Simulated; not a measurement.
# Geometry relaxation, with input and output: TaC (part 2 of 3)

TaC (4 atoms in the cell); DFT PBEsol, scalar-relativistic, plane waves, PAW, spin-polarised; cutoff 420 eV, 1×1×16 k-mesh, Gaussian smearing of 0.05 eV, collinear spins. The structure derives from an entry of the Crystallography Open Database. It belongs to a series of runs on one base structure; here: ladder chain of atoms.

Geometry of the input (Å; fractional positions):
```
11.1000  0.0000  0.0000
0.0000  9.3000  0.0000
0.0000  0.0000  3.9957
Ta 0.4055  0.5000  0.0000
C  0.4055  0.5000  0.5000
C  0.5945  0.5000  0.0000
Ta 0.5945  0.5000  0.5000
```

**Log, continued**
```
SCF iter   1: F=—  HF=-20098.300763 eV  |F-HF|=—  |Δ(HF+E_count)|=         —  Δρ=6.41e-3 (↑5.34e-3 ↓6.41e-3)  dr2=3.41e-1  dr2_m=4.72e-2  M=-0.030 μB ∫|m|=0.103 μB  β_m=0.30  ethr=9.89e-4  ⟨swp⟩=1.0  Hψ=2679  notcnv=0
preconditioner: auto → Resta (q_TF=auto, 1.791 Å⁻¹)  ε∞=2.8  [insulator: Δε(μ)=0.083 eV  Ē_g=5.710 eV  σ=0.050 eV  W_gap=0.76  n_scr=44 (ndim 8)  ℏωp=7.6 eV  f_vac=0.717  D(μ)=1.67/eV (n_scr^D=4)  ε∞_Penn≈2.8  vacuum switching on, ρ_ref=2.4e-3 e/Å³]
spin=Collinear: Resta preconditioning applied to the charge; magnetization (m = ρ↑ − ρ↓) channel mixes plain (no charge-response kernel on spin).
SCF iter   2: F=—  HF=-20098.318662 eV  |F-HF|=—  |Δ(HF+E_count)|=   1.79e-2  Δρ=4.26e-3 (↑3.72e-3 ↓4.26e-3)  dr2=1.25e-1  dr2_m=2.53e-2  M=-0.037 μB ∫|m|=0.083 μB  β_m=0.55  ethr=9.89e-4  ⟨swp⟩=2.4  Hψ=548  notcnv=0
SCF iter   3: F=—  HF=-20098.361075 eV  |F-HF|=—  |Δ(HF+E_count)|=   4.24e-2  Δρ=7.47e-4 (↑7.47e-4 ↓6.52e-4)  dr2=3.62e-3  dr2_m=1.18e-3  M=-0.034 μB ∫|m|=0.049 μB  β_m=0.68  ethr=3.69e-4  ⟨swp⟩=3.0  Hψ=734  notcnv=0
SCF iter   4: F=—  HF=-20098.363776 eV  |F-HF|=—  |Δ(HF+E_count)|=   2.70e-3  Δρ=2.70e-4 (↑1.81e-4 ↓2.70e-4)  dr2=1.05e-3  dr2_m=4.22e-5  M=-0.023 μB ∫|m|=0.031 μB  β_m=0.61  ethr=1.06e-5  ⟨swp⟩=2.1  Hψ=652  notcnv=0
SCF iter   5: F=—  HF=-20098.364334 eV  |F-HF|=—  |Δ(HF+E_count)|=   5.58e-4  Δρ=8.60e-5 (↑8.60e-5 ↓6.71e-5)  dr2=6.20e-5  dr2_m=1.04e-5  M=-0.020 μB ∫|m|=0.027 μB  β_m=0.80  ethr=3.07e-6  ⟨swp⟩=2.0  Hψ=567  notcnv=0
SCF iter   6: F=—  HF=-20098.364407 eV  |F-HF|=—  |Δ(HF+E_count)|=   7.31e-5  Δρ=3.23e-5 (↑3.23e-5 ↓2.97e-5)  dr2=3.39e-6  dr2_m=3.18e-6  M=-0.014 μB ∫|m|=0.018 μB  β_m=0.90  ethr=1.82e-7  ⟨swp⟩=2.1  Hψ=608  notcnv=0
SCF iter   7: F=—  HF=-20098.364416 eV  |F-HF|=—  |Δ(HF+E_count)|=   9.11e-6  Δρ=1.86e-5 (↑1.79e-5 ↓1.86e-5)  dr2=1.36e-7  dr2_m=1.27e-6  M=-0.010 μB ∫|m|=0.012 μB  β_m=0.95  ethr=9.98e-9  ⟨swp⟩=3.1  Hψ=796  notcnv=0
iter 8 did not close the SCF: its close was put off for a magnetic moment that had not settled (scf_convergence_deferred on its scf_iter line)
SCF iter   8: F=-20098.364421 eV  HF=-20098.364421 eV  |F-HF|=2.71e-7  |Δ(HF+E_count)|=   4.19e-6  Δρ=7.57e-6 (↑7.57e-6 ↓6.44e-6)  dr2=7.95e-8  dr2_m=1.79e-7  M=-0.005 μB ∫|m|=0.006 μB  β_m=0.97  ethr=4.00e-10  ⟨swp⟩=10.7  Hψ=3399  notcnv=0
iter 9 did not close the SCF: its close was put off for a magnetic moment that had not settled (scf_convergence_deferred on its scf_iter line)
SCF iter   9: F=-20098.364422 eV  HF=-20098.364422 eV  |F-HF|=1.06e-8  |Δ(HF+E_count)|=   1.45e-6  Δρ=2.03e-6 (↑1.80e-6 ↓2.03e-6)  dr2=3.73e-8  dr2_m=8.91e-9  M=-0.001 μB ∫|m|=0.001 μB  β_m=0.99  ethr=2.34e-10  ⟨swp⟩=8.2  Hψ=3031  notcnv=0
iter 10 did not close the SCF: its close was put off for a magnetic moment that had not settled (scf_convergence_deferred on its scf_iter line)
SCF iter  10: F=-20098.364422 eV  HF=-20098.364422 eV  |F-HF|=1.51e-9  |Δ(HF+E_count)|=   8.43e-8  Δρ=4.32e-7 (↑4.32e-7 ↓3.04e-7)  dr2=1.57e-9  dr2_m=3.18e-10  M=-0.000 μB ∫|m|=0.000 μB  β_m=0.99  ethr=1.10e-10  ⟨swp⟩=7.1  Hψ=2660  notcnv=0
SCF iter  11: F=-20098.364422 eV  HF=-20098.364422 eV  |F-HF|=7.28e-12  |Δ(HF+E_count)|=   3.85e-9  Δρ=8.85e-8 (↑5.90e-8 ↓8.85e-8)  dr2=5.51e-11  dr2_m=1.22e-11  M=-0.000 μB ∫|m|=0.000 μB  ethr=4.63e-12  ⟨swp⟩=6.0  Hψ=2361  notcnv=0
the starting moments were not kept: the SCF closed with an absolute magnetisation of 3.3e-5 μB, where they sum to 4 μB in size (4 sites). That is at most 0.1 of that sum. Measured as dr2_m measures the in/out step, that magnetisation stands 9.4e-11 eV from none, at or under the dr2_threshold of 4.0e-7 eV: it is no larger than a step whose dr2_m would equal this threshold.
SCF 2 converged in 11 iterations: F = -20098.364422 eV  dr2 = 5.51e-11
[... from here on the iterations of each SCF are left out, up to the last one ...]
relax step   2: F+E_penalty+E_count = -20098.36442210 eV  Δ(F+E_penalty+E_count) = -6.350e-1 eV  max|allowed force component| = 6.008e-1 eV/Å  Δτ_max = 0.1168 Å  P = +0.688 GPa  Ω = 424.407 Å³  energy of the carried Pulay correction = -2.127e-3 eV  fix = [a, b, alpha, beta, gamma]  reactions: a +0.052, b -0.037 GPa  (11 SCF iters, dr2 threshold 4.00e-7 eV, accepted)
Crystal: 4 atoms, lattice volume = 434.693 Å³
Basis set: ecut = 420 eV, 8441 PW (Γ), exchange–correlation on 150×128×54 points (8 copies of the dense FFT grid, shifted against one another)
preconditioner: auto → LDOS  [metal: Δε(μ)=0.033 eV  Ē_g=5.430 eV  σ=0.050 eV  W_gap=0.33  n_scr=44 (ndim 8)  ℏωp=7.6 eV  f_vac=0.712  D(μ)=4.91/eV (n_scr^D=16)]
spin=Collinear: LDOS preconditioning applied to the charge; magnetization (m = ρ↑ − ρ↓) channel mixes plain (no charge-response kernel on spin).
the starting moments were not kept: the SCF closed with an absolute magnetisation of 2.4e-1 μB, where they sum to 4 μB in size (4 sites). That is at most 0.1 of that sum.
SCF 3 converged in 11 iterations: F = -20098.405190 eV  dr2 = 7.14e-10
relax step   3: F+E_penalty+E_count = -20098.40518978 eV  Δ(F+E_penalty+E_count) = -4.077e-2 eV  max|allowed force component| = 5.755e-1 eV/Å  Δτ_max = 0.0498 Å  P = -0.430 GPa  Ω = 434.693 Å³  energy of the carried Pulay correction = -3.914e-3 eV  fix = [a, b, alpha, beta, gamma]  reactions: a -0.239, b -0.042 GPa  (11 SCF iters, dr2 threshold 4.00e-7 eV, accepted)
Crystal: 4 atoms, lattice volume = 431.538 Å³
Basis set: ecut = 420 eV, 8375 PW (Γ), exchange–correlation on 150×128×54 points (8 copies of the dense FFT grid, shifted against one another)
preconditioner: auto → LDOS  [metal: Δε(μ)=0.034 eV  Ē_g=5.579 eV  σ=0.050 eV  W_gap=0.37  n_scr=16 (ndim 8)  ℏωp=7.6 eV  f_vac=0.712  D(μ)=3.07/eV (n_scr^D=10)]
spin=Collinear: LDOS preconditioning applied to the charge; magnetization (m = ρ↑ − ρ↓) channel mixes plain (no charge-response kernel on spin).
preconditioner: auto → Resta (q_TF=auto, 1.786 Å⁻¹)  ε∞=2.9  [insulator: Δε(μ)=0.050 eV  Ē_g=5.561 eV  σ=0.050 eV  W_gap=0.51  n_scr=44 (ndim 8)  ℏωp=7.6 eV  f_vac=0.713  D(μ)=2.74/eV (n_scr^D=8)  ε∞_Penn≈2.9  vacuum switching on, ρ_ref=2.2e-3 e/Å³]
spin=Collinear: Resta preconditioning applied to the charge; magnetization (m = ρ↑ − ρ↓) channel mixes plain (no charge-response kernel on spin).
the starting moments were not kept: the SCF closed with an absolute magnetisation of 1.4e-1 μB, where they sum to 4 μB in size (4 sites). That is at most 0.1 of that sum.
SCF 4 converged in 10 iterations: F = -20098.430753 eV  dr2 = 4.78e-10
relax step   4: F+E_penalty+E_count = -20098.43075268 eV  Δ(F+E_penalty+E_count) = -2.556e-2 eV  max|allowed force component| = 3.890e-2 eV/Å  Δτ_max = 0.0180 Å  P = -0.022 GPa  Ω = 431.538 Å³  energy of the carried Pulay correction = -3.371e-3 eV  fix = [a, b, alpha, beta, gamma]  reactions: a +0.046, b -0.040 GPa  (10 SCF iters, dr2 threshold 4.00e-7 eV, accepted)
Crystal: 4 atoms, lattice volume = 431.014 Å³
Basis set: ecut = 420 eV, 8367 PW (Γ), exchange–correlation on 150×128×54 points (8 copies of the dense FFT grid, shifted against one another)
preconditioner: auto → LDOS  [metal: Δε(μ)=0.013 eV  Ē_g=5.555 eV  σ=0.050 eV  W_gap=0.15  n_scr=16 (ndim 8)  ℏωp=7.6 eV  f_vac=0.712  D(μ)=3.46/eV (n_scr^D=10)]
spin=Collinear: LDOS preconditioning applied to the charge; magnetization (m = ρ↑ − ρ↓) channel mixes plain (no charge-response kernel on spin).
the starting moments were not kept: the SCF closed with an absolute magnetisation of 1.7e-1 μB, where they sum to 4 μB in size (4 sites). That is at most 0.1 of that sum.
SCF 5 converged in 9 iterations: F = -20098.430961 eV  dr2 = 4.44e-11
relax step   5: F+E_penalty+E_count = -20098.43096072 eV  Δ(F+E_penalty+E_count) = -2.080e-4 eV  max|allowed force component| = 1.386e-2 eV/Å  Δτ_max = 0.0015 Å  P = +0.006 GPa  Ω = 431.014 Å³  energy of the carried Pulay correction = -3.280e-3 eV  fix = [a, b, alpha, beta, gamma]  reactions: a +0.012, b -0.040 GPa  (9 SCF iters, dr2 threshold 9.46e-8 eV, accepted)
Crystal: 4 atoms, lattice volume = 431.205 Å³
preconditioner: auto → LDOS  [metal: Δε(μ)=0.026 eV  Ē_g=5.551 eV  σ=0.050 eV  W_gap=0.29  n_scr=16 (ndim 8)  ℏωp=7.6 eV  f_vac=0.713  D(μ)=3.18/eV (n_scr^D=10)]
spin=Collinear: LDOS preconditioning applied to the charge; magnetization (m = ρ↑ − ρ↓) channel mixes plain (no charge-response kernel on spin).
the starting moments were not kept: the SCF closed with an absolute magnetisation of 1.6e-1 μB, where they sum to 4 μB in size (4 sites). That is at most 0.1 of that sum.
SCF 6 converged in 9 iterations: F = -20098.430958 eV  dr2 = 5.82e-11
relax step   6: F+E_penalty+E_count = -20098.43095810 eV  Δ(F+E_penalty+E_count) = +2.622e-6 eV  max|allowed force component| = 5.626e-3 eV/Å  Δτ_max = 0.0007 Å  P = -0.018 GPa  Ω = 431.205 Å³  energy of the carried Pulay correction = -3.313e-3 eV  fix = [a, b, alpha, beta, gamma]  reactions: a -0.010, b -0.040 GPa  (9 SCF iters, dr2 threshold 1.20e-8 eV, accepted)
Basis set: ecut = 420 eV, 8375 PW (Γ), exchange–correlation on 150×128×60 points (8 copies of the dense FFT grid, shifted against one another)
Initial wavefunctions: pseudopotential atomic-orbital guess (no wavefunctions were taken with the density)
iter 1 solved again at ethr=2.41e-7 eV; its pass at ethr=3.10e-3 eV (dr2=8.19e-5 eV) is discarded
SCF iter   1: F=—  HF=-20098.431904 eV  |F-HF|=—  |Δ(HF+E_count)|=         —  Δρ=7.55e-5 (↑7.44e-5 ↓7.55e-5)  dr2=1.92e-5  dr2_m=8.92e-8  M=-0.150 μB ∫|m|=0.168 μB  β_m=0.65  ethr=2.41e-7  ⟨swp⟩=4.3  Hψ=3464  notcnv=0
preconditioner: auto → LDOS  [metal: Δε(μ)=0.024 eV  Ē_g=5.554 eV  σ=0.050 eV  W_gap=0.26  n_scr=16 (ndim 8)  ℏωp=7.6 eV  f_vac=0.713  D(μ)=3.22/eV (n_scr^D=10)]
spin=Collinear: LDOS preconditioning applied to the charge; magnetization (m = ρ↑ − ρ↓) channel mixes plain (no charge-response kernel on spin).
SCF iter   2: F=—  HF=-20098.435292 eV  |F-HF|=—  |Δ(HF+E_count)|=   3.39e-3  Δρ=2.67e-5 (↑2.65e-5 ↓2.67e-5)  dr2=2.75e-6  dr2_m=1.28e-9  M=-0.151 μB ∫|m|=0.169 μB  β_m=0.45  ethr=5.64e-8  ⟨swp⟩=3.0  Hψ=620  notcnv=0
SCF iter   3: F=—  HF=-20098.435632 eV  |F-HF|=—  |Δ(HF+E_count)|=   3.40e-4  Δρ=1.83e-5 (↑1.82e-5 ↓1.83e-5)  dr2=1.39e-6  dr2_m=1.28e-9  M=-0.151 μB ∫|m|=0.168 μB  β_m=0.62  ethr=8.10e-9  ⟨swp⟩=2.8  Hψ=594  notcnv=0
SCF iter   4: F=—  HF=-20098.435953 eV  |F-HF|=—  |Δ(HF+E_count)|=   3.21e-4  Δρ=8.39e-6 (↑8.26e-6 ↓8.39e-6)  dr2=6.16e-7  dr2_m=4.87e-10  M=-0.151 μB ∫|m|=0.169 μB  β_m=0.81  ethr=4.08e-9  ⟨swp⟩=3.2  Hψ=574  notcnv=0
SCF iter   5: F=—  HF=-20098.436087 eV  |F-HF|=—  |Δ(HF+E_count)|=   1.34e-4  Δρ=1.48e-6 (↑1.48e-6 ↓1.44e-6)  dr2=4.80e-8  dr2_m=1.15e-9  M=-0.151 μB ∫|m|=0.169 μB  β_m=0.74  ethr=1.81e-9  ⟨swp⟩=3.2  Hψ=622  notcnv=0
SCF iter   6: F=—  HF=-20098.436088 eV  |F-HF|=—  |Δ(HF+E_count)|=   1.34e-6  Δρ=8.65e-7 (↑8.65e-7 ↓6.69e-7)  dr2=2.56e-9  dr2_m=1.74e-9  M=-0.151 μB ∫|m|=0.169 μB  β_m=0.85  ethr=1.41e-10  ⟨swp⟩=3.1  Hψ=646  notcnv=0
SCF iter   7: F=—  HF=-20098.436088 eV  |F-HF|=—  |Δ(HF+E_count)|=   6.83e-9  Δρ=5.74e-7 (↑5.37e-7 ↓5.74e-7)  dr2=6.88e-10  dr2_m=1.04e-9  M=-0.151 μB ∫|m|=0.169 μB  β_m=0.93  ethr=7.54e-12  ⟨swp⟩=2.9  Hψ=725  notcnv=0
SCF iter   8: F=—  HF=-20098.436143 eV  |F-HF|=—  |Δ(HF+E_count)|=   5.45e-5  Δρ=4.27e-7 (↑4.27e-7 ↓4.20e-7)  dr2=2.82e-9  dr2_m=4.75e-10  M=-0.151 μB ∫|m|=0.169 μB  β_m=0.93  ethr=2.02e-12  ⟨swp⟩=4.6  Hψ=1002  notcnv=0
SCF iter   9: F=—  HF=-20098.436143 eV  |F-HF|=—  |Δ(HF+E_count)|=   6.65e-9  Δρ=2.20e-7 (↑1.50e-7 ↓2.20e-7)  dr2=3.19e-10  dr2_m=5.84e-11  M=-0.152 μB ∫|m|=0.169 μB  β_m=0.86  ethr=2.02e-12  ⟨swp⟩=3.0  Hψ=813  notcnv=0
SCF iter  10: F=—  HF=-20098.436143 eV  |F-HF|=—  |Δ(HF+E_count)|=  6.51e-10  Δρ=1.04e-7 (↑1.04e-7 ↓9.37e-8)  dr2=5.16e-10  dr2_m=1.02e-12  M=-0.152 μB ∫|m|=0.169 μB  β_m=0.93  ethr=1.00e-12  ⟨swp⟩=3.4  Hψ=798  notcnv=0
SCF iter  11: F=—  HF=-20098.436143 eV  |F-HF|=—  |Δ(HF+E_count)|=  9.75e-10  Δρ=5.59e-8 (↑5.59e-8 ↓4.89e-8)  dr2=1.27e-10  dr2_m=9.02e-13  M=-0.152 μB ∫|m|=0.169 μB  β_m=0.97  ethr=1.00e-12  ⟨swp⟩=2.0  Hψ=529  notcnv=0
SCF iter  12: F=—  HF=-20098.436143 eV  |F-HF|=—  |Δ(HF+E_count)|=  3.06e-10  Δρ=1.39e-8 (↑1.26e-8 ↓1.39e-8)  dr2=7.93e-12  dr2_m=6.42e-14  M=-0.152 μB ∫|m|=0.169 μB  β_m=0.98  ethr=1.00e-12  ⟨swp⟩=2.1  Hψ=513  notcnv=0
SCF iter  13: F=-20098.436143 eV  HF=-20098.436143 eV  |F-HF|=7.28e-12  |Δ(HF+E_count)|=  2.18e-11  Δρ=7.41e-9 (↑7.41e-9 ↓6.53e-9)  dr2=1.21e-12  dr2_m=4.53e-15  M=-0.152 μB ∫|m|=0.169 μB  ethr=1.00e-12  ⟨swp⟩=5.1  Hψ=1750  notcnv=0
the starting moments were not kept: the SCF closed with an absolute magnetisation of 1.6e-1 μB, where they sum to 4 μB in size (4 sites). That is at most 0.1 of that sum.
SCF 7 converged in 13 iterations: F = -20098.436143 eV  dr2 = 1.21e-12
relax step   7: F+E_penalty+E_count = -20098.43614257 eV  Δ(F+E_penalty+E_count) = -5.184e-3 eV  max|allowed force component| = 5.765e-3 eV/Å  Δτ_max = 0.0000 Å  P = -0.003 GPa  Ω = 431.205 Å³  fix = [a, b, alpha, beta, gamma]  reactions: a -0.002, b -0.033 GPa  stress off target by 2.72e-2 GPa on what of the cell is left free  SCF on the basis re-selected at this cell (its energy is not comparable with the rows above)  (13 SCF iters)
```

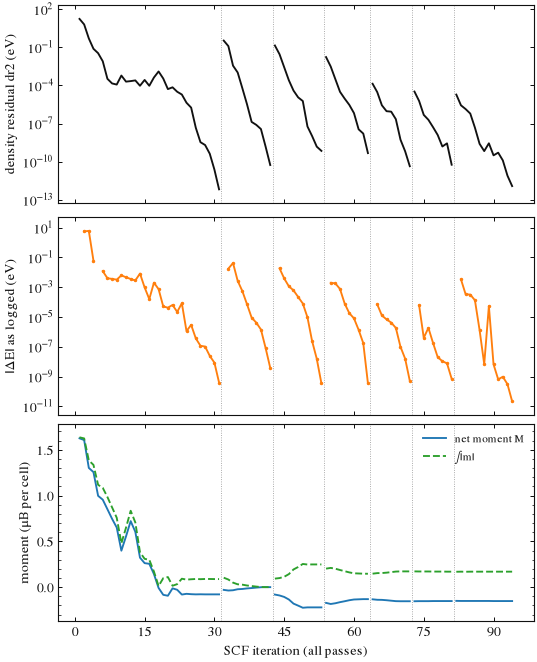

Figure 1. Convergence of the self-consistent field: density residual dr2, size of the energy change and magnetic moment against the SCF iteration. The dotted lines part the SCF passes of the relaxation: geometry steps, rejected trials and re-solves on a re-selected basis. The 7 passes take 9 to 31 iterations each, 94 in all. The net moment goes from 1.6 to −0.2 μB per cell.

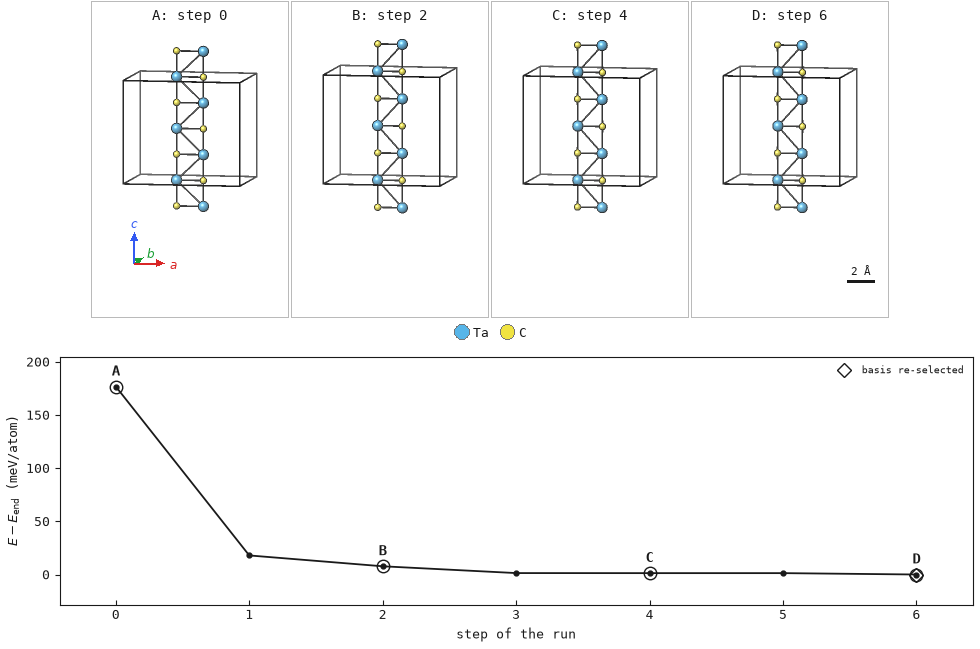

Figure 2. Frames of the relaxation (ball-and-stick view of the 2 repeat of the cell, with the vacuum cut short, with bonded neighbours outside it, seen slightly off an axis) above the curves, on which the letters mark them (the first geometry is step 0 here and step 1 in the log).

Timing: the PBEsol cell relaxation behind this (4 atoms in its input) took 1.8 min on 2 threads of Intel Xeon Platinum 8259CL (Skylake/Cascade Lake), with a peak memory of 0.79 GiB. Command: `dft run input.yaml --threads 2 --pin off --max-ram 5120MiB --backend cpu --events-out ev --progress --plain --runs-dir out`. The host was shared, and the program was a development build.
